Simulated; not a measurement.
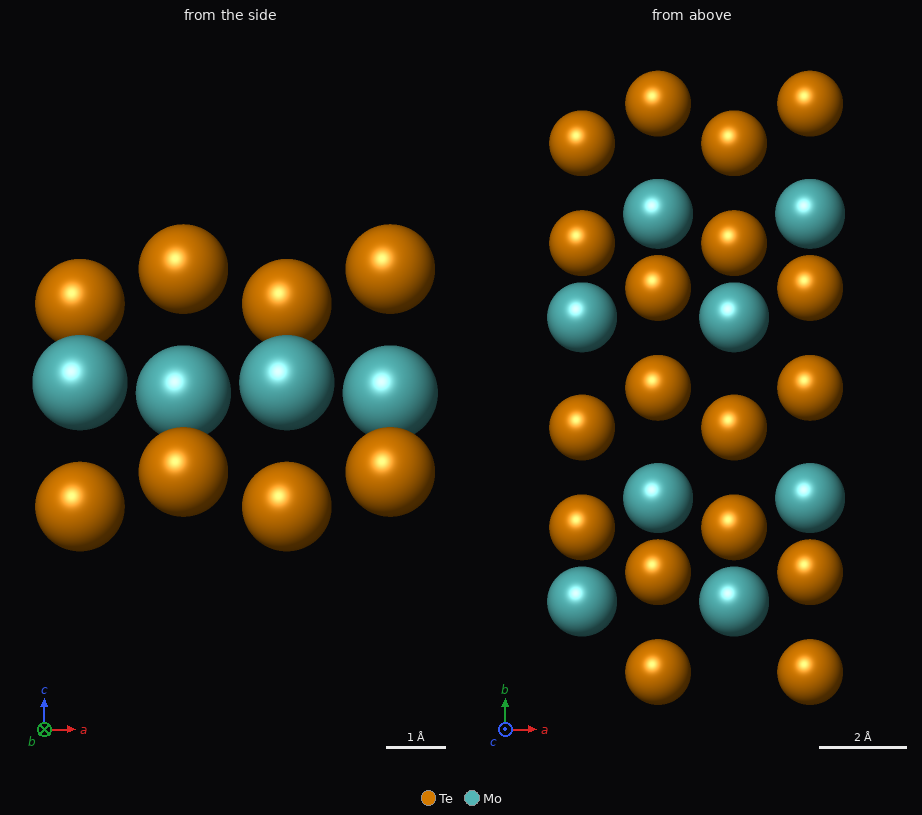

A spheres-only picture of a periodic slab, seen from the side and from above. The surface normal points up in side views; the vacuum is left out. 2×2 cells are drawn in the plane, with atoms at the edges repeated.

The cell holds 4 Te, 2 Mo.

How is each face terminated?

Answer. The top face ends in Te, the bottom face in Te. The two faces are alike.

How thick is it?

Answer. About 4.0 Å from the lowest to the highest atom.

The structure comes from a structure based on an entry of the Crystallography Open Database, from which a slab or single sheet was cut. The cell was then strained or its atoms displaced on purpose. The atoms were relaxed in a fixed cell with DFT PBE+D3(BJ), scalar-relativistic, plane waves, PAW.

The PBE+D3(BJ) relaxation behind this (6 atoms in its input) took 1.9 min on 4 threads of Arm Neoverse V1, with a peak memory of 2 GiB. The host was shared, and the program was a development build.
